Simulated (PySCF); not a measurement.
# Electronic-structure run of AgCl

The run: band-structure run of AgCl (Fm-3m, 2 atoms in the cell). Method and program: Kohn-Sham DFT of a periodic cell in Gaussian orbitals, LDA, DZVP-MOLOPT-SR/GTH-PBE, no spin polarisation (PySCF 2.14.0).

The structure derives from an entry of the Crystallography Open Database. It belongs to a series of runs on one base structure; here: functional = LDA.

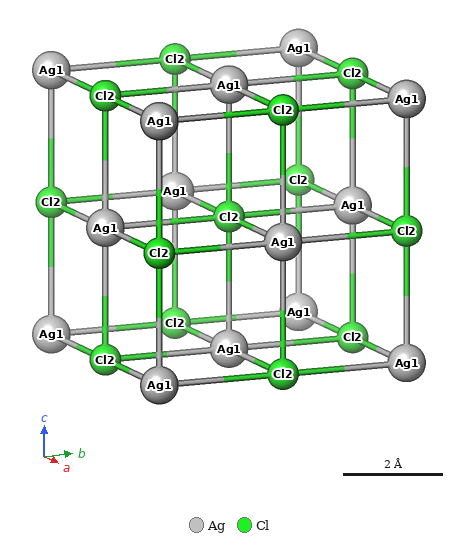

The structure (ball-and-stick view of the cell 4 times as large as that of the calculation, set on its symmetry axes, seen slightly off an axis; atoms are numbered from 1 in the order of the input). An atom can appear more than once, as a periodic image.

## Input file
```python
import json
import numpy as np
from pyscf.pbc import gto, scf, dft, df
from pyscf.pbc.tools import pyscf_ase
from ase.spacegroup import crystal

atoms = crystal(['Ag', 'Cl'], [[0.0, 0.0, 0.0], [0.5, 0.0, 0.0]],
                spacegroup=225, setting=1, cellpar=[5.47, 5.47, 5.47, 90.0, 90.0, 90.0], primitive_cell=True)  # Fm-3m: Ag 4a, Cl 4b
cell = pyscf_ase.cell_from_ase(atoms)
cell.basis = {'Ag': 'DZVP-MOLOPT-SR-GTH-q11', 'Cl': 'DZVP-MOLOPT-SR-GTH-q7'}
cell.pseudo = {'Ag': 'GTH-PBE-q11', 'Cl': 'GTH-PBE-q7'}
cell.ke_cutoff = 77  # hartree
cell.exp_to_discard = 0.02
cell.precision = 1e-08
cell.max_memory = 5880  # MB
cell.verbose = 4
cell.build()

res = {}
kpts = cell.make_kpts([2, 2, 2])
mf = dft.KRKS(cell, kpts, xc='LDA_X,LDA_C_PW')
mf = mf.multigrid_numint()
mf = mf.smearing(sigma=0.00183747, method='fermi')  # hartree
mf.conv_tol = 1e-07
mf.max_cycle = 60

atoms.calc = pyscf_ase.PySCF(method=mf)
print('ASE energy = %.8f eV' % atoms.get_potential_energy())
mf = atoms.calc.method_scan
res.update(converged=bool(mf.converged), e_tot=mf.e_tot, nelec=cell.nelectron, nao=cell.nao, mesh=list(map(int, cell.mesh)), a=cell.lattice_vectors().tolist(), coords=cell.atom_coords().tolist(),
           mo_energy=[np.real(x).tolist() for x in mf.mo_energy], mo_occ=[np.real(x).tolist() for x in mf.mo_occ])
res.update(e_free=mf.e_free, e_zero=mf.e_zero)
res.update(kpts=cell.get_scaled_kpts(kpts).tolist())
res['parts'] = {k: float(np.real(v)) for k, v in mf.scf_summary.items() if np.isscalar(v)}
json.dump(res, open('results.json', 'w'))
if not mf.converged:
    raise SystemExit('SCF not converged')

print('levels (eV)')
for i, kp in enumerate(res['kpts'][:40]):
    print('k %7.4f %7.4f %7.4f  ' % tuple(kp), ' '.join('%.3f' % (x * 27.211386) for x in res['mo_energy'][i][:14]))

# Mulliken populations
dm, s = np.asarray(mf.make_rdm1()), np.asarray(mf.get_ovlp())
sites = cell.aoslice_by_atom()[:, 2:]
tot = np.einsum('kij,kji->i', dm, s).real / len(kpts)
res['mulliken'] = [cell.atom_charge(i) - tot[a0:a1].sum() for i, (a0, a1) in enumerate(sites)]
print('Mulliken charges', np.round(res['mulliken'], 5))

path = pyscf_ase.bandpath(cell, npoints=40)
scaled = path.kpts
e_kn = mf.get_bands(cell.get_abs_kpts(scaled))[0]
res.update(band_k=np.asarray(scaled).tolist(), bands=np.asarray(e_kn).real.tolist())
for kp, e in zip(scaled, np.asarray(e_kn).real):
    print('k %7.4f %7.4f %7.4f  ' % tuple(kp), ' '.join('%8.3f' % (x * 27.211386) for x in e[:15]))
res['done'] = True
json.dump(res, open('results.json', 'w'))
```

Command:
```bash
OMP_NUM_THREADS=4 python -u run.py > log
```

## Log
```
Discarded 0 diffused primitive functions, 0 contracted functions

PySCF version 2.14.0

[INPUT] verbose = 4
[INPUT] num. atoms = 2
[INPUT] num. electrons = 18
[INPUT] charge = 0
[INPUT] spin (= nelec alpha-beta = 2S) = 0
[INPUT] symmetry False subgroup None
[INPUT] Mole.unit = angstrom
[INPUT] Symbol           X                Y                Z      unit          X                Y                Z       unit  Magmom
[INPUT]  1 Ag     0.000000000000   0.000000000000   0.000000000000 AA    0.000000000000   0.000000000000   0.000000000000 Bohr   0.0
[INPUT]  2 Cl     2.735000000000   2.735000000000   2.735000000000 AA    5.168400950685   5.168400950685   5.168400950685 Bohr   0.0

nuclear repulsion = -45.8190756630552
number of shells = 7
number of NR pGTOs = 116
number of NR cGTOs = 38
basis = {'Ag': 'DZVP-MOLOPT-SR-GTH-q11', 'Cl': 'DZVP-MOLOPT-SR-GTH-q7'}
ecp = {}
lattice vectors  a1 [0.000000000, 5.168400951, 5.168400951]
                 a2 [5.168400951, 0.000000000, 5.168400951]
                 a3 [5.168400951, 5.168400951, 0.000000000]
dimension = 3
low_dim_ft_type = None
Cell volume = 276.12
exp_to_discard = 0.02
rcut = 32.480073214940184 (nimgs = [6 6 6])
precision = 1e-08
pseudo = {'Ag': 'GTH-PBE-q11', 'Cl': 'GTH-PBE-q7'}
ke_cutoff = 77
    = [31 31 31] mesh (29791 PWs)
Create scanner for <class 'pyscf.pbc.scf.smearing.SmearingKRKS'>
Set new lattice vectors
[[0.    2.735 2.735]
 [2.735 0.    2.735]
 [2.735 2.735 0.   ]]
New geometry
   1 Ag     0.000000000000   0.000000000000   0.000000000000 AA    0.000000000000   0.000000000000   0.000000000000 Bohr
   2 Cl     2.735000000000   2.735000000000   2.735000000000 AA    5.168400950685   5.168400950685   5.168400950685 Bohr
Discarded 0 diffused primitive functions, 0 contracted functions

******** <class 'pyscf.scf.hf.SmearingKRKS_Scanner'> ********
method = SmearingKRKS_Scanner
initial guess = minao
damping factor = 0
level_shift factor = 0
DIIS = <class 'pyscf.scf.diis.CDIIS'>
diis_start_cycle = 1
diis_space = 8
diis_damp = 0
SCF conv_tol = 1e-07
SCF conv_tol_grad = None
SCF max_cycles = 60
direct_scf = True
direct_scf_tol = 1e-13

******** PBC SCF flags ********
N kpts = 8
Exchange divergence treatment (exxdiv) = ewald
    madelung (= occupied orbital energy shift) = 0.22177372256237884
    Total energy shift due to Ewald probe charge = -1/2 * Nelec*madelung = -1.99596350306
Smearing method = fermi
DF object = <pyscf.pbc.df.fft.FFTDF object>
XC functionals = LDA_X,LDA_C_PW
small_rho_cutoff = 0
Uniform grid, mesh = [31 31 31]
Set gradient conv threshold to 0.000316228
nelec by numeric integration = 18.00964311871897
init E= -51.8961774356636
    sigma = 0.00183747  Optimized mu = 0.28903385669  entropy = 0.774875024347
nelec by numeric integration = 17.99999999999984
    Total E(T) = -51.8408872689672  Free energy = -51.8423110785782  E0 = -51.8415991737727
cycle= 1 E= -51.8408872689672  delta_E= 0.0553  |g|= 0.458  |ddm|= 7.41
    sigma = 0.00183747  Optimized mu = 0.26001484795  entropy = 0.00217659684743
nelec by numeric integration = 17.99999999999987
    Total E(T) = -51.8318750764733  Free energy = -51.8318790759047  E0 = -51.831877076189
cycle= 2 E= -51.8318750764733  delta_E= 0.00901  |g|= 0.69  |ddm|= 9.38
    sigma = 0.00183747  Optimized mu = 0.270790431834  entropy = 0.0601641593555
nelec by numeric integration = 17.999999999999844
    Total E(T) = -51.8586030213841  Free energy = -51.858713571222  E0 = -51.858658296303
cycle= 3 E= -51.8586030213841  delta_E= -0.0267  |g|= 0.0704  |ddm|= 5.23
    sigma = 0.00183747  Optimized mu = 0.273839470148  entropy = 0.125603772911
nelec by numeric integration = 17.99999999999985
    Total E(T) = -51.8588663880258  Free energy = -51.8590971811905  E0 = -51.8589817846081
cycle= 4 E= -51.8588663880258  delta_E= -0.000263  |g|= 0.0438  |ddm|= 0.457
    sigma = 0.00183747  Optimized mu = 0.275249658651  entropy = 0.180026123895
nelec by numeric integration = 17.999999999999847
    Total E(T) = -51.8588899861734  Free energy = -51.8592207787753  E0 = -51.8590553824743
cycle= 5 E= -51.8588899861734  delta_E= -2.36e-05  |g|= 0.00094  |ddm|= 0.392
    sigma = 0.00183747  Optimized mu = 0.275221432448  entropy = 0.179499836964
nelec by numeric integration = 17.99999999999985
    Total E(T) = -51.8588910015423  Free energy = -51.8592208271077  E0 = -51.859055914325
cycle= 6 E= -51.8588910015423  delta_E= -1.02e-06  |g|= 5.57e-05  |ddm|= 0.00197
    sigma = 0.00183747  Optimized mu = 0.275224389007  entropy = 0.179634126155
nelec by numeric integration = 17.99999999999985
    Total E(T) = -51.8588907550922  Free energy = -51.85922082741  E0 = -51.8590557912511
cycle= 7 E= -51.8588907550922  delta_E= 2.46e-07  |g|= 2.6e-06  |ddm|= 0.000688
    sigma = 0.00183747  Optimized mu = 0.275224232561  entropy = 0.179627497793
nelec by numeric integration = 17.99999999999985
    Total E(T) = -51.8588907672724  Free energy = -51.8592208274107  E0 = -51.8590557973416
cycle= 8 E= -51.8588907672724  delta_E= -1.22e-08  |g|= 3.81e-08  |ddm|= 3.19e-05
    sigma = 0.00183747  Optimized mu = 0.275224227959  entropy = 0.179627293067
```

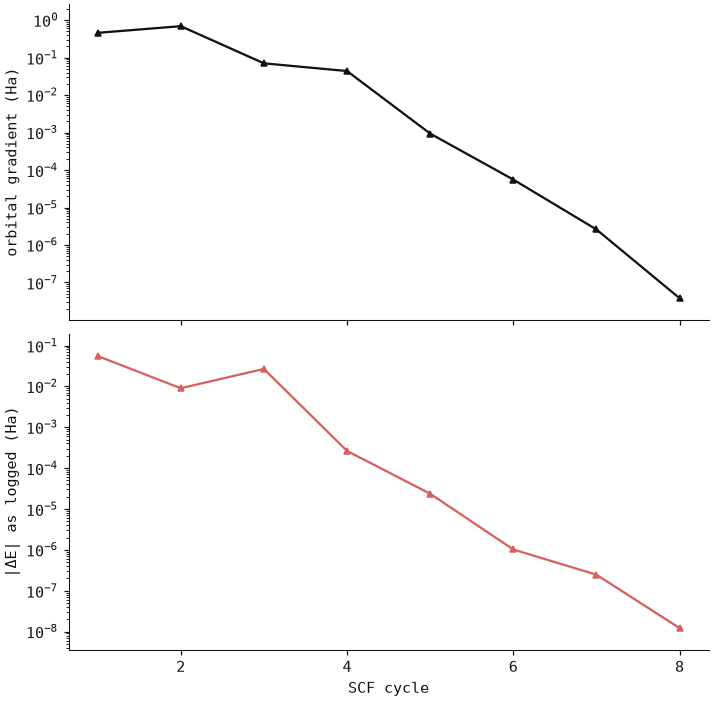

Convergence of the self-consistent field: orbital gradient and size of the energy change against the SCF cycle. The residual falls almost steadily, with no more than small rises.

```
nelec by numeric integration = 17.999999999999847
    Total E(T) = -51.8588907676486  Free energy = -51.8592208274108  E0 = -51.8590557975297
Extra cycle  E= -51.8588907676486  delta_E= -3.76e-10  |g|= 5.21e-08  |ddm|= 1.06e-06
converged SCF energy = -51.8588907676486
ASE energy = -1411.15229525 eV
levels (eV)
k  0.0000  0.0000  0.0000   -8.074 4.391 4.391 4.391 4.433 4.433 4.804 4.804 4.804 7.612 17.810 17.810 17.810 20.461
k  0.0000  0.0000  0.5000   -7.533 1.403 2.664 2.664 4.834 4.834 5.204 7.259 7.259 10.921 13.896 14.563 14.563 23.211
k -0.0000  0.5000  0.0000   -7.533 1.403 2.664 2.664 4.834 4.834 5.204 7.259 7.259 10.921 13.896 14.563 14.563 23.211
k  0.0000  0.5000  0.5000   -7.510 2.418 3.923 3.923 3.992 4.656 4.971 4.971 5.095 9.072 14.789 15.758 18.688 18.688
k  0.5000 -0.0000 -0.0000   -7.533 1.403 2.664 2.664 4.834 4.834 5.204 7.259 7.259 10.921 13.896 14.563 14.563 23.211
k  0.5000  0.0000  0.5000   -7.510 2.418 3.923 3.923 3.992 4.656 4.971 4.971 5.095 9.072 14.789 15.758 18.688 18.688
k  0.5000  0.5000  0.0000   -7.510 2.418 3.923 3.923 3.992 4.656 4.971 4.971 5.095 9.072 14.789 15.758 18.688 18.688
k  0.5000  0.5000  0.5000   -7.533 1.403 2.664 2.664 4.834 4.834 5.204 7.259 7.259 10.921 13.896 14.563 14.563 23.211
Mulliken charges [ 0.36567 -0.36567]
nelec by numeric integration = 17.999999999999847
k  0.0000  0.0000  0.0000     -8.074    4.391    4.391    4.391    4.433    4.433    4.804    4.804    4.804    7.612   17.810   17.810   17.810   20.461   20.461
k  0.1000  0.0000  0.1000     -8.014    3.485    4.176    4.176    4.353    4.454    5.024    5.024    5.331    8.413   17.008   17.458   17.458   17.760   21.199
k  0.2000  0.0000  0.2000     -7.859    2.575    3.939    3.939    4.252    4.509    5.236    5.236    5.578    9.958   15.097   15.941   17.217   17.217   21.589
k  0.3000  0.0000  0.3000     -7.680    2.164    3.844    3.844    4.128    4.578    5.235    5.235    5.604   10.373   14.311   15.268   17.604   17.604   22.228
k  0.4000  0.0000  0.4000     -7.553    2.245    3.877    3.877    4.029    4.634    5.076    5.076    5.349    9.471   14.904   15.278   18.327   18.327   22.944
k  0.5000  0.0000  0.5000     -7.510    2.418    3.923    3.923    3.992    4.656    4.971    4.971    5.095    9.072   14.789   15.758   18.688   18.688   23.284
k  0.5000  0.1250  0.6250     -7.494    2.503    3.075    3.290    4.595    4.958    4.971    5.003    5.505    9.908   14.652   15.392   16.878   19.468   23.370
k  0.5000  0.2500  0.7500     -7.477    2.610    2.785    2.785    4.954    4.954    4.972    4.982    5.777   11.233   14.793   14.793   14.832   21.190   21.190
k  0.3750  0.3750  0.7500     -7.486    2.546    2.582    3.077    4.564    4.902    5.115    5.311    6.019   10.508   14.112   15.150   16.875   19.157   22.541
k  0.3125  0.3125  0.6250     -7.504    2.037    2.786    2.806    4.763    4.818    5.244    5.334    6.771   11.834   13.161   14.768   15.768   20.785   21.179
k  0.2500  0.2500  0.5000     -7.584    1.925    2.748    3.063    4.710    4.823    5.308    5.336    7.167   11.995   13.182   14.642   15.243   19.487   23.365
k  0.1875  0.1875  0.3750     -7.731    2.250    2.910    3.403    4.594    4.745    5.217    5.333    6.989   10.745   14.409   14.921   15.603   18.652   22.381
k  0.1250  0.1250  0.2500     -7.898    2.949    3.285    3.781    4.490    4.599    5.080    5.208    6.338    9.433   15.675   15.944   16.785   18.152   20.751
k  0.0625  0.0625  0.1250     -8.027    3.838    3.852    4.158    4.417    4.462    4.942    4.986    5.494    8.214   16.885   17.336   17.891   18.545   20.037
k  0.0000  0.0000  0.0000     -8.074    4.391    4.391    4.391    4.433    4.433    4.804    4.804    4.804    7.612   17.810   17.810   17.810   20.461   20.461
k  0.1000  0.1000  0.1000     -8.029    3.945    3.945    3.957    4.435    4.435    4.770    5.343    5.343    8.181   16.792   17.640   17.640   19.246   19.246
k  0.2000  0.2000  0.2000     -7.903    3.050    3.412    3.412    4.540    4.540    4.846    6.029    6.029    9.281   15.344   16.668   16.668   19.157   19.157
k  0.3000  0.3000  0.3000     -7.737    2.197    3.004    3.004    4.675    4.675    4.992    6.646    6.646   10.286   14.326   15.545   15.545   19.995   19.995
k  0.4000  0.4000  0.4000     -7.591    1.612    2.750    2.750    4.789    4.789    5.140    7.092    7.092   10.817   13.925   14.801   14.801   21.556   21.556
k  0.5000  0.5000  0.5000     -7.533    1.403    2.664    2.664    4.834    4.834    5.204    7.259    7.259   10.921   13.896   14.563   14.563   23.211   23.211
k  0.5312  0.4375  0.5312     -7.529    1.494    2.674    2.693    4.812    4.836    5.187    6.938    7.145   11.291   13.268   14.781   14.988   22.535   22.856
k  0.5625  0.3750  0.5625     -7.514    1.753    2.692    2.777    4.753    4.845    5.146    6.267    6.844   11.855   12.665   15.230   15.370   20.998   22.274
k  0.5938  0.3125  0.5938     -7.495    2.130    2.681    2.908    4.671    4.868    5.120    5.627    6.443   11.216   13.428   15.123   16.150   19.910   22.050
k  0.6250  0.2500  0.6250     -7.486    2.546    2.582    3.077    4.564    4.902    5.115    5.311    6.019   10.508   14.112   15.150   16.875   19.157   22.541
k  0.5625  0.2500  0.6875     -7.483    2.569    2.634    2.991    4.693    4.917    5.076    5.200    5.880   10.845   14.243   15.027   15.899   19.985   22.075
k  0.5000  0.2500  0.7500     -7.477    2.610    2.785    2.785    4.954    4.954    4.972    4.982    5.777   11.233   14.793   14.793   14.832   21.190   21.190
k  0.5000  0.3000  0.7000     -7.483    2.390    2.770    2.842    4.797    4.866    5.057    5.298    5.979   11.370   13.882   14.870   15.525   20.777   21.226
k  0.5000  0.3500  0.6500     -7.499    2.031    2.735    2.822    4.750    4.835    5.107    5.789    6.424   11.802   12.916   15.071   15.674   20.535   21.470
k  0.5000  0.4000  0.6000     -7.517    1.703    2.699    2.752    4.774    4.836    5.151    6.394    6.864   11.998   12.513   15.200   15.239   21.215   22.166
k  0.5000  0.4500  0.5500     -7.530    1.481    2.673    2.688    4.815    4.835    5.189    6.983    7.158   11.244   13.331   14.751   14.951   22.639   22.905
k  0.5000  0.5000  0.5000     -7.533    1.403    2.664    2.664    4.834    4.834    5.204    7.259    7.259   10.921   13.896   14.563   14.563   23.211   23.211
k  0.4750  0.4750  0.5500     -7.531    1.462    2.671    2.683    4.819    4.835    5.193    7.045    7.185   11.167   13.437   14.704   14.891   22.825   22.970
k  0.4500  0.4500  0.6000     -7.521    1.632    2.686    2.737    4.780    4.841    5.163    6.549    6.981   11.716   12.789   15.100   15.188   21.554   22.489
k  0.4250  0.4250  0.6500     -7.506    1.893    2.694    2.824    4.723    4.853    5.131    5.991    6.691   11.678   12.885   15.210   15.672   20.521   22.118
k  0.4000  0.4000  0.7000     -7.491    2.213    2.670    2.939    4.652    4.874    5.121    5.527    6.358   11.060   13.605   15.099   16.307   19.730   22.082
k  0.3750  0.3750  0.7500     -7.486    2.546    2.582    3.077    4.564    4.902    5.115    5.311    6.019   10.508   14.112   15.150   16.875   19.157   22.541
k  0.6250  0.2500  0.6250     -7.486    2.546    2.582    3.077    4.564    4.902    5.115    5.311    6.019   10.508   14.112   15.150   16.875   19.157   22.541
k  0.5833  0.1667  0.5833     -7.495    2.491    3.033    3.362    4.401    4.940    5.040    5.251    5.459    9.782   14.527   15.439   17.705   18.717   23.670
k  0.5417  0.0833  0.5417     -7.506    2.436    3.541    3.701    4.221    4.941    4.963    4.989    5.154    9.264   14.733   15.667   18.399   18.662   23.576
k  0.5000  0.0000  0.5000     -7.510    2.418    3.923    3.923    3.992    4.656    4.971    4.971    5.095    9.072   14.789   15.758   18.688   18.688   23.284
```

## Results in brief

```json
{"quantity": "outcome", "value": "converged"}
{"quantity": "space group (tolerance 0.01 Å)", "value": "Fm-3m (225)"}
{"quantity": "electrons treated", "value": "18"}
{"quantity": "free energy", "value": "−1411.1613 eV"}
{"quantity": "total energy", "value": "−1411.1523 eV"}
{"quantity": "Fermi energy", "value": "7.489 eV"}
{"quantity": "gap on the k-point mesh", "value": "0.35 eV"}
{"quantity": "gap on the band path", "value": "0.35 eV"}
{"quantity": "hardware", "value": "4 threads of AMD EPYC (Zen 3), 192 GiB of memory available, shared host"}
{"quantity": "wall time", "value": "25 s (CPU time 89 s)"}
{"quantity": "peak memory", "value": "1.3 GiB"}
```

## Notes

Points of doubt noted for this run: coarse mesh. The mesh needn't hold the band edges, so the true gap of this method can differ. The k-point mesh may be coarse for a cell of this size, so the results may not be converged.
